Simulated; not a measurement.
ZnGaNO (space group Pmc2_1, No. 26). Coordinates: the input geometry of an electronic-structure calculation (not necessarily at equilibrium).

```
CELL_PARAMETERS angstrom
3.26998 0.00000 0.00000
0.00000 5.62374 0.00000
0.00000 0.00000 5.30466
ATOMIC_POSITIONS crystal
Zn 0.50000 0.17842 0.98997
Zn 0.50000 0.82158 0.48997
Ga 0.00000 0.34790 0.50751
Ga 0.00000 0.65210 0.00751
N 0.00000 0.33941 0.86655
N 0.00000 0.66059 0.36655
O 0.50000 0.17843 0.38997
O 0.50000 0.82157 0.88997
```

Bonds are taken as Ga–N below 2.1 Å, Ga–O below 2.2 Å, N–Zn below 2.2 Å and O–Zn below 2.4 Å; no other contact counts. Simplification: prune 0- and 1-connected atoms, fold 2-connected ones into links.

What net does this leave?

The result is a uninodal 4-connected, three-periodic net: Zn, Ga, N and O are 4-connected nodes. It is the lon net, known from lonsdaleite, wurtzite and tridymite. It is a single net, without interpenetration.

| node | links | point symbol | coordination sequence |
| --- | --- | --- | --- |
| Zn, Ga, N and O | 4 | 6⁶ | 4 12 25 44 67 |

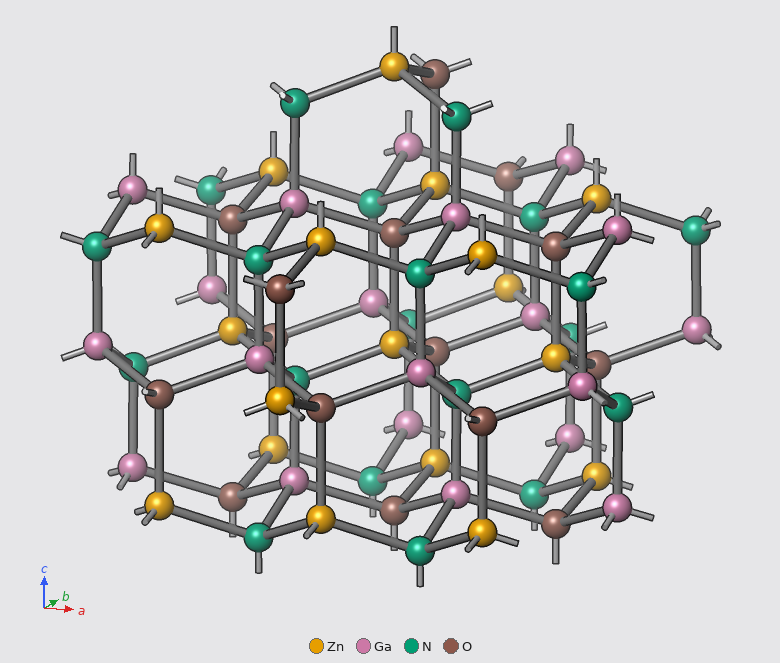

Nodes are coloured by element. Edges to nodes outside the piece are drawn as stubs.

The PBE single point behind this (16 atoms in its input) took 4 s of wall time on 4 threads (processor not recorded). Launch command: `dft run input.yaml --threads 4 --pin off --max-ram 5120MiB --backend cpu --events-out ev --progress --plain --runs-dir out`. The program was a development build.
